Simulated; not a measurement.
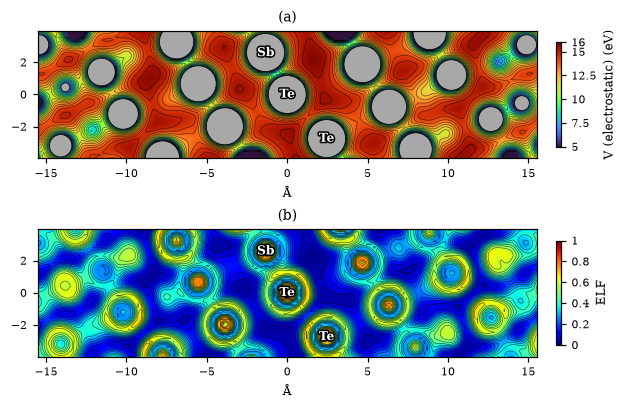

Sb2Te3. (a) electrostatic potential (local pseudopotential plus Hartree) felt by an electron; (b) electron localisation function on the (111) plane of the conventional cell. Grey discs cover the atomic cores in the potential map.

Space group R-3m; not relaxed (largest force 0.6 eV/Å); computed pressure about 5 GPa in this cell.

Theory: the program Kohn-Sham DFT of a periodic cell, PBE, PseudoDojo stringent.

In a pseudopotential calculation such maps are meaningful between the atoms, not at the nuclei.

Describe what can be read from this map.

Answer. The section cuts through Te and Sb sites.
Atoms just off the plane (Te, 0.3 Å away and Sb, 0.3 Å away) can leave unmarked features too.
Sb–Te (2.94 Å): the ELF peaks at about 0.65 in the valence shell of Te, 1.3 Å from its nucleus, and is about 0.60 at the midpoint.
The features right at Sb lie inside the core regions, where the map follows smoothed inner orbitals and isn't to be read closely.
Outside the cores the potential energy rises away from the atoms and is highest about 2.7 Å from the nearest atoms; its zero is arbitrary.

The PBE single point behind this (5 atoms in its input) took 2.1 min (wall time) on 2 threads of Arm Neoverse V1, with a peak memory of 2 GiB. Launch command: `dft run input.yaml --threads 2 --pin off --max-ram 5120MiB --backend cpu --events-out ev --progress --plain --runs-dir out`. The host was shared, so the time is rough. The program was a development build.
